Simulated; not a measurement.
## Li$_{7}$HfNb$_{8}$O$_{16}$: one change and its effect

System: Li$_{7}$HfNb$_{8}$O$_{16}$ (defect cell, 32 atoms in the cell, total charge +1).
Method of run 1: DFT PBE, scalar-relativistic, plane waves, PAW, spin-polarised.

The structure derives from an entry of the Crystallography Open Database. Text and figures count atoms from 1; the logs count them from 0 in places.

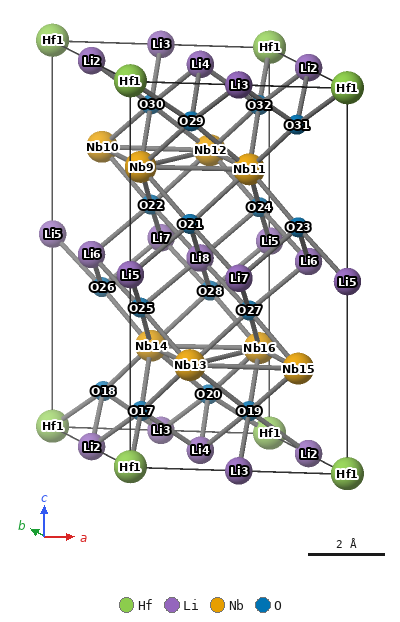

Fig. 1: The input geometry (ball-and-stick view of the cell of the calculation, seen slightly off an axis; atoms are numbered from 1 in the order of the input). An atom can appear more than once, as a periodic image.

## Input, run 1
```yaml
crystal:
  lattice:
    - [5.842, 0.0, 0.0]
    - [-2.921, 5.05932, 0.0]
    - [0.0, 0.0, 10.459]
  atoms:
    - { symbol: Hf, position: [0.0009978853, 0.0003991181, 0.0016784505], spin: 0.2 }
    - { symbol: Li, position: [0.000948483, 0.4992619803, 0.0014430744] }
    - { symbol: Li, position: [0.4995365836, -0.0018270047, 0.0001186228] }
    - { symbol: Li, position: [0.5020648574, 0.4986437136, 0.000874291] }
    - { symbol: Li, position: [0.0007667985, -0.001120545, 0.4996133856] }
    - { symbol: Li, position: [0.0004521483, 0.4985690318, 0.4991868322] }
    - { symbol: Li, position: [0.5010611147, -0.0002393379, 0.4990307719] }
    - { symbol: Li, position: [0.5007254496, 0.4987656176, 0.4992488692] }
    - { symbol: Nb, position: [0.1683844116, 0.3345831541, 0.7463892923] }
    - { symbol: Nb, position: [0.1681541408, 0.8318818105, 0.7461991967] }
    - { symbol: Nb, position: [0.6675297357, 0.3330002794, 0.749255099] }
    - { symbol: Nb, position: [0.6658016773, 0.8319331104, 0.7462068726] }
    - { symbol: Nb, position: [0.3338684092, 0.1643775646, 0.2537382912] }
    - { symbol: Nb, position: [0.3338409614, 0.664914304, 0.2513168533] }
    - { symbol: Nb, position: [0.833263847, 0.1643804289, 0.2538104028] }
    - { symbol: Nb, position: [0.8334757606, 0.6641621332, 0.254387677] }
    - { symbol: O, position: [0.1743358504, 0.3459315359, 0.1128548721], spin: 0.2 }
    - { symbol: O, position: [0.1723603616, 0.8273114784, 0.1137844436], spin: 0.2 }
    - { symbol: O, position: [0.6671197979, 0.3311587248, 0.1230303811] }
    - { symbol: O, position: [0.6571710477, 0.827090602, 0.1140388257], spin: 0.2 }
    - { symbol: O, position: [0.3348666074, 0.1665750667, 0.619368663] }
    - { symbol: O, position: [0.3339021475, 0.666060816, 0.617014644] }
    - { symbol: O, position: [0.8338575902, 0.1665215263, 0.6194787942] }
    - { symbol: O, position: [0.8335540284, 0.665025528, 0.6192603187] }
    - { symbol: O, position: [0.1669785186, 0.3311612901, 0.3819920065] }
    - { symbol: O, position: [0.1680400766, 0.8319184451, 0.3826229153] }
    - { symbol: O, position: [0.6681036646, 0.333553725, 0.3834811343] }
    - { symbol: O, position: [0.6665833916, 0.8322358439, 0.3825873955] }
    - { symbol: O, position: [0.343127997, 0.1707541198, 0.8849585718], spin: 0.2 }
    - { symbol: O, position: [0.3343888476, 0.6665645844, 0.8765688924] }
    - { symbol: O, position: [0.8297934228, 0.1712393368, 0.8849567676], spin: 0.2 }
    - { symbol: O, position: [0.8298495761, 0.6582142763, 0.8847129792], spin: 0.2 }
magnetization:
  spin_polarized: true
total_charge: 1
basis:
  ecutwfc: 420
  fft_grid_basis: typed
kpoints:
  mp_grid: { grid: [3, 3, 1] }
hamiltonian:
  xc: pbe
  pseudopotentials: { kind: paw }
scf:
  occupations: { method: gaussian, width: 0.05 }
output:
  forces: true
  stress: false
  eigenvalues: true
  bader: true
  write_density: true
  volumetric_format: npy
  populations: true
```

Launched with:
```bash
dft run input.yaml --threads 4 --pin off --max-ram 10240MiB --backend cpu --events-out ev --progress --plain --runs-dir out
```

Hardware: 4 threads of Arm Neoverse N1, 98 GiB of memory available, shared host.

## Output, shortened to warnings, some set-up lines, iterations and results (run 1)
```
WARN: the starting moments were not kept: the SCF closed with an absolute magnetisation of 7.6e-5 μB, where they sum to 1.4 μB in size (7 sites). That is at most 0.1 of that sum. Measured as dr2_m measures the in/out step, that magnetisation stands 2.0e-10 eV from none, at or under the dr2_threshold of 1.0e-7 eV: it is no larger than a step whose dr2_m would equal this threshold. The system may …
Basis set: ecut = 420 eV, 6035 PW (Γ), exchange–correlation on 80×80×144 points (8 copies of the dense FFT grid, shifted against one another)
Symmetry: 1 space group operations
k-points: 5 of 9 (time reversal used)
Initial density: superposition of atomic densities (chi_scale 0.1, normalization cell, long waves 21 % of neutral atoms scaled as one to the charged cell's electrons (reshape's long-wave potential 1.21 eV rms, cloud 2.41 Å wide))
[...]
SCF iter   1: F=—  HF=-62699.169121 eV  |F-HF|=—  |Δ(HF+E_count)|=         —  Δρ=5.90e-2 (↑5.90e-2 ↓4.62e-2)  dr2=7.43e1  dr2_m=2.93e-1  M=1.685 μB ∫|m|=1.700 μB  β_m=0.30  …
SCF iter   2: F=—  HF=-62696.964537 eV  |F-HF|=—  |Δ(HF+E_count)|=    2.20e0  Δρ=3.67e-2 (↑3.67e-2 ↓2.99e-2)  dr2=3.87e1  dr2_m=1.30e-1  M=1.696 μB ∫|m|=1.714 μB  β_m=0.52  …
SCF iter   3: F=—  HF=-62699.087611 eV  |F-HF|=—  |Δ(HF+E_count)|=    2.12e0  Δρ=1.41e-2 (↑1.21e-2 ↓1.41e-2)  dr2=1.28e1  dr2_m=1.08e-2  M=1.641 μB ∫|m|=1.671 μB  β_m=0.54  …
SCF iter   4: F=—  HF=-62699.051843 eV  |F-HF|=—  |Δ(HF+E_count)|=   3.58e-2  Δρ=1.17e-2 (↑1.17e-2 ↓8.24e-3)  dr2=3.83e0  dr2_m=1.22e-1  M=0.359 μB ∫|m|=0.548 μB  β_m=0.71  …
SCF iter   5: F=—  HF=-62700.075100 eV  |F-HF|=—  |Δ(HF+E_count)|=    1.02e0  Δρ=5.03e-3 (↑5.03e-3 ↓4.25e-3)  dr2=1.54e0  dr2_m=6.75e-3  M=0.173 μB ∫|m|=0.239 μB  β_m=0.77  …
[... 10 lines ...]
SCF iter  16: F=—  HF=-62699.771294 eV  |F-HF|=—  |Δ(HF+E_count)|=   1.13e-7  Δρ=6.61e-6 (↑6.18e-6 ↓6.61e-6)  dr2=6.82e-7  dr2_m=5.68e-9  M=0.000 μB ∫|m|=0.000 μB  β_m=0.78  …
SCF iter  17: F=—  HF=-62699.771294 eV  |F-HF|=—  |Δ(HF+E_count)|=   7.65e-8  Δρ=3.19e-6 (↑3.19e-6 ↓3.15e-6)  dr2=9.91e-8  dr2_m=2.49e-9  M=0.000 μB ∫|m|=0.000 μB  β_m=0.74  …
SCF iter  18: F=—  HF=-62699.771294 eV  |F-HF|=—  |Δ(HF+E_count)|=   2.32e-9  Δρ=9.75e-7 (↑9.75e-7 ↓9.47e-7)  dr2=8.84e-9  dr2_m=6.98e-10  M=0.000 μB ∫|m|=0.000 μB  β_m=0.87  …
SCF iter  19: F=-62699.771294 eV  HF=-62699.771294 eV  |F-HF|=1.98e-9  |Δ(HF+E_count)|=   6.65e-9  Δρ=3.98e-7 (↑3.98e-7 ↓3.85e-7)  dr2=2.31e-9  dr2_m=1.33e-10  M=0.000 μB …
SCF 1 converged in 19 iterations: F = -62699.771294 eV  dr2 = 2.31e-9
WARN: the starting moments were not kept: the SCF closed with an absolute magnetisation of 7.6e-5 μB, where they sum to 1.4 μB in size (7 sites). That is at most 0.1 of that sum. Measured as dr2_m measures the in/out step, that magnetisation stands 2.0e-10 eV from none, at or under the …
SCF converged after 19 iterations
Magnetization: 0.0001 μB (123.0000 up, 123.0000 down)
Absolute magnetization: 0.0001 μB (∫|ρ↑−ρ↓|, with the PAW one-centre terms)
Spin contamination: 0.0000 ħ² per cell (⟨S²⟩ above its minimum at these occupations)
[...]
```

Run 2 used a changed input.

## The two runs side by side

```tsv
quantity	run 1	run 2
outcome	converged	converged
free energy per atom (eV)	−1959.3679	−1958.8647
energy per atom, smearing taken to zero (eV)	−1959.3677	−1958.8644
gap on the mesh (eV)	0.00	0.00
net moment of the cell (μB)	0.00	0.00
absolute moment of the cell (μB)	0.00	0.00
largest force (eV/Å)	0.520	0.052
SCF iterations	19	20
irreducible k-points	5	5
plane waves at Γ	6035	6035
wall time (shared host)	3.2 min	3.3 min
```

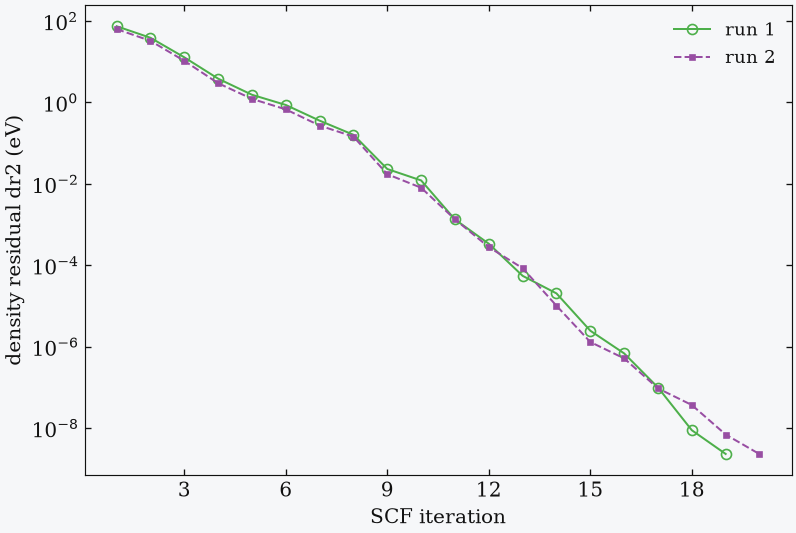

Fig. 2: Convergence of the two runs: density residual dr2 against the SCF iteration. Run 1 takes 19 iterations in all, and run 2 takes 20.

Which change of the input explains these differences?

The change (lines with − go, lines with + come):
```diff
-total_charge: 1
```

The total energies belong to different systems, so their difference says nothing on which is more stable or more accurate. The largest force goes from 0.520 to 0.052 eV/Å. A charged cell is computed with a uniform neutralising background, so its energy and pressure depend on the cell and aren't those of a real crystal. The SCF takes 20 iterations against 19.

## Output, shortened to warnings, some set-up lines, iterations and results (run 2)
```
WARN: the starting moments were not kept: the SCF closed with an absolute magnetisation of 1.1e-4 μB, where they sum to 1.4 μB in size (7 sites). That is at most 0.1 of that sum. Measured as dr2_m measures the in/out step, that magnetisation stands 4.1e-10 eV from none, at or under the dr2_threshold of 1.0e-7 eV: it is no larger than a step whose dr2_m would equal this threshold. The system may …
Basis set: ecut = 420 eV, 6035 PW (Γ), exchange–correlation on 80×80×144 points (8 copies of the dense FFT grid, shifted against one another)
Symmetry: 1 space group operations
k-points: 5 of 9 (time reversal used)
Initial density: superposition of atomic densities (chi_scale 0.1, normalization cell, long waves 21 % of neutral atoms (reshape's long-wave potential 1.21 eV rms, cloud 2.41 Å wide))
[...]
SCF iter   1: F=—  HF=-62681.174003 eV  |F-HF|=—  |Δ(HF+E_count)|=         —  Δρ=5.54e-2 (↑5.54e-2 ↓4.57e-2)  dr2=6.32e1  dr2_m=2.07e-1  M=1.174 μB ∫|m|=1.201 μB  β_m=0.30  …
SCF iter   2: F=—  HF=-62679.635541 eV  |F-HF|=—  |Δ(HF+E_count)|=    1.54e0  Δρ=3.37e-2 (↑3.37e-2 ↓2.96e-2)  dr2=3.25e1  dr2_m=9.22e-2  M=1.032 μB ∫|m|=1.066 μB  β_m=0.52  …
SCF iter   3: F=—  HF=-62682.744807 eV  |F-HF|=—  |Δ(HF+E_count)|=    3.11e0  Δρ=1.34e-2 (↑1.16e-2 ↓1.34e-2)  dr2=1.05e1  dr2_m=8.73e-3  M=0.834 μB ∫|m|=0.902 μB  β_m=0.55  …
SCF iter   4: F=—  HF=-62683.078000 eV  |F-HF|=—  |Δ(HF+E_count)|=   3.33e-1  Δρ=8.76e-3 (↑8.76e-3 ↓6.58e-3)  dr2=2.96e0  dr2_m=2.58e-2  M=0.570 μB ∫|m|=0.606 μB  β_m=0.67  …
SCF iter   5: F=—  HF=-62683.880042 eV  |F-HF|=—  |Δ(HF+E_count)|=   8.02e-1  Δρ=5.08e-3 (↑5.08e-3 ↓4.18e-3)  dr2=1.22e0  dr2_m=7.33e-3  M=0.325 μB ∫|m|=0.350 μB  β_m=0.77  …
[... 11 lines ...]
SCF iter  17: F=—  HF=-62683.669126 eV  |F-HF|=—  |Δ(HF+E_count)|=   8.77e-8  Δρ=2.96e-6 (↑2.96e-6 ↓2.80e-6)  dr2=9.43e-8  dr2_m=2.16e-9  M=-0.000 μB ∫|m|=0.001 μB  β_m=0.66  …
SCF iter  18: F=—  HF=-62683.669126 eV  |F-HF|=—  |Δ(HF+E_count)|=   8.64e-9  Δρ=1.29e-6 (↑1.16e-6 ↓1.29e-6)  dr2=3.68e-8  dr2_m=8.12e-10  M=-0.000 μB ∫|m|=0.000 μB  β_m=0.81 …
SCF iter  19: F=—  HF=-62683.669126 eV  |F-HF|=—  |Δ(HF+E_count)|=   1.25e-9  Δρ=6.06e-7 (↑6.06e-7 ↓5.48e-7)  dr2=6.93e-9  dr2_m=3.12e-10  M=-0.000 μB ∫|m|=0.000 μB  β_m=0.89 …
SCF iter  20: F=-62683.669126 eV  HF=-62683.669126 eV  |F-HF|=1.96e-9  |Δ(HF+E_count)|=  4.00e-10  Δρ=3.77e-7 (↑3.77e-7 ↓3.10e-7)  dr2=2.29e-9  dr2_m=8.79e-11  M=-0.000 μB …
SCF 1 converged in 20 iterations: F = -62683.669126 eV  dr2 = 2.29e-9
WARN: the starting moments were not kept: the SCF closed with an absolute magnetisation of 1.1e-4 μB, where they sum to 1.4 μB in size (7 sites). That is at most 0.1 of that sum. Measured as dr2_m measures the in/out step, that magnetisation stands 4.1e-10 eV from none, at or under the …
SCF converged after 20 iterations
Magnetization: -0.0001 μB (123.4999 up, 123.5001 down)
Absolute magnetization: 0.0001 μB (∫|ρ↑−ρ↓|, with the PAW one-centre terms)
Spin contamination: 0.0000 ħ² per cell (⟨S²⟩ above its minimum at these occupations)
[...]
```

For both runs: Warnings: starting moments were lost or changed. Spin–orbit coupling is left out, which matters for Hf. The k-point mesh may be coarse for a cell of this size, so the results may not be converged. For run 1: The cell is charged and computed with a neutralising background, so its energy and pressure depend on the cell and aren't those of a real crystal.
